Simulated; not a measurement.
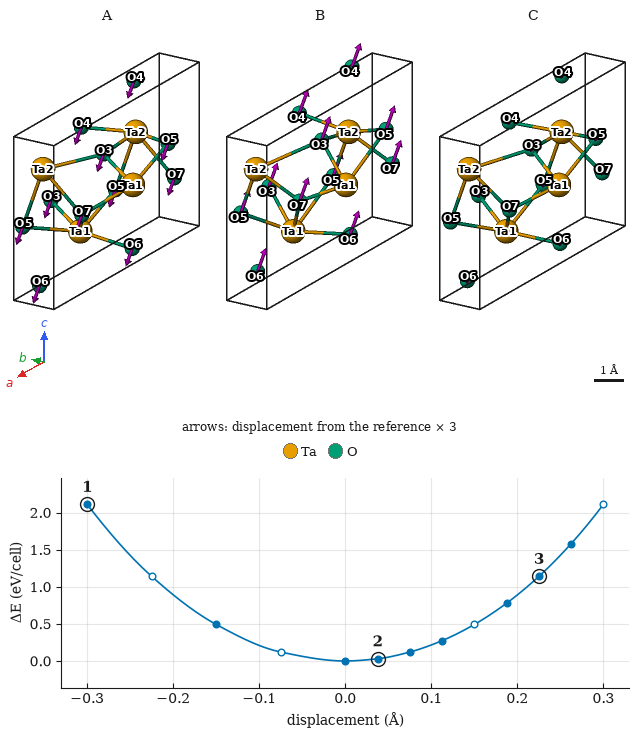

Energy scan for crystalline Ta2O5 (C2), in which the whole O sublattice is shifted rigidly, towards the nearest copy of atom 7 (O) at 2.277 Å, all else fixed. The frames are shuffled; the numbered points of the plot belong to them. Hollow markers are points alike by symmetry, not computed again. The picture is a ball-and-stick view of the conventional cell (2 times the calculation's cell), seen from a free direction. Purple arrows: displacements from the reference. Lengths and directions refer to the drawn axes.

Computed with DFT r2SCAN, scalar-relativistic, plane waves, PAW. (plane-wave cutoff 500 eV; k-point mesh 6 × 6 × 6; occupations gaussian; smearing width 0.05 eV; no spin polarisation). Energies (free energies at the smearing named) are counted from the relaxed crystal.

Question: Which frame belongs to which numbered point?

Answer: Point 1 is frame B (the displacement −0.30 Å, 2.11 eV/cell); 2 is frame C (the displacement 0.0375 Å, 0.03 eV/cell); 3 is frame A (the displacement 0.225 Å, 1.14 eV/cell). The lowest computed point lies at the displacement 0.00 Å (0.00 eV/cell). The end points stand at 2.11 eV/cell (−0.30 Å) and 2.11 eV/cell (0.30 Å). A fit over the points gives a curvature at zero of about 43 eV/Å² per cell. The well is symmetric. At the highest point the shortest interatomic distance is 1.62 Å, against 1.89 Å in the reference. The distortion takes the space group from C2 to P1.

Run times: 9 of the runs behind this (r2SCAN single point; inputs of 7 atoms) needed 7.6 to 18 s of wall time each (median 14 s), on 2 threads of Intel Xeon 6975P-C (Granite Rapids). Launch command: `dft run input.yaml --threads 2 --pin off --max-ram 5120MiB --backend cpu --events-out ev --progress --plain --runs-dir out`. The hosts were shared with other jobs. The program was a development build.
